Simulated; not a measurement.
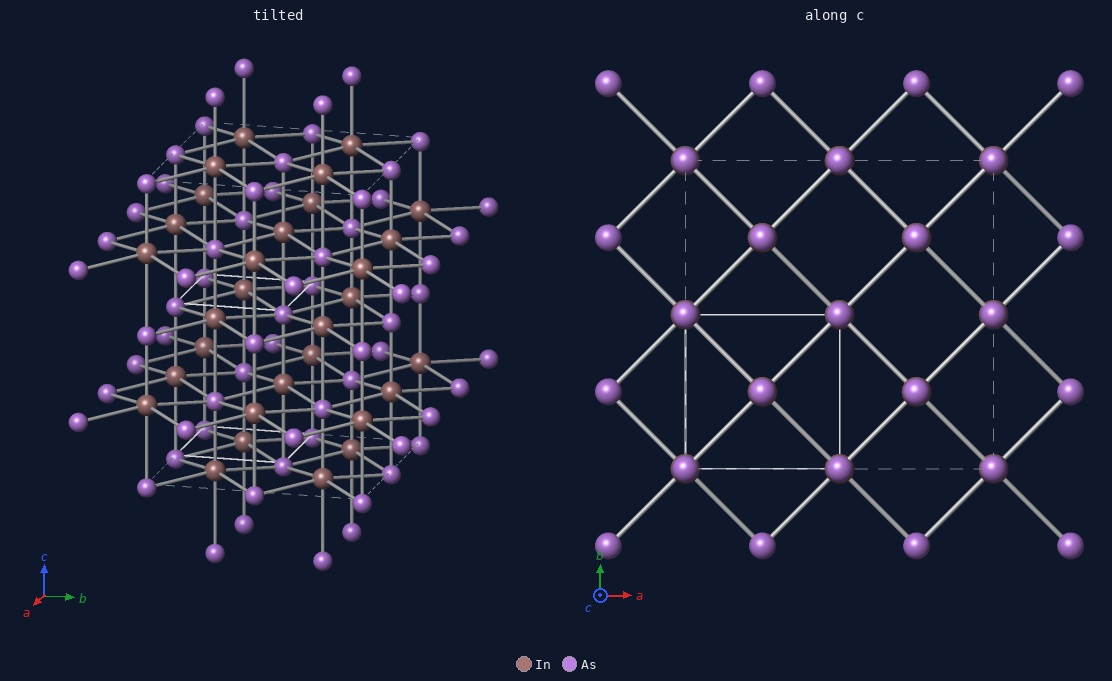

We look at a ball-and-stick model of the crystal slightly off an axis and along the c axis. The drawing covers 2×2×2 cells, and the solid lines enclose one conventional unit cell. Some neighbours outside the box are added.

- Composition: InAs.
- Space group I4mm (No. 107), lattice body-centred tetragonal.
- Counting shared atoms by their share gives 2 In, 2 As, or 4 atoms.
- Each In atom has six As in a distorted octahedral arrangement around it. Each As atom has six In in a distorted octahedral arrangement around it.
- The bonds build a three-dimensional framework.

The structure was taken from a structure listed in the Materials Project. The cell was then strained or its atoms displaced on purpose. It was run through an electronic-structure code as a DFT input.

At this level of theory the cell isn't at rest (force components up to 0.9 eV/Å), so its distances can differ from those at equilibrium, the more so the softer the solid.

Time and hardware: the PBEsol single point behind this (4 atoms in its input) needed 3 min of wall time on 2 threads of Intel Xeon at 2.5 GHz (Skylake/Cascade Lake), with a peak memory of 1.3 GiB. The host was shared, so the time is rough. The program was a development build.
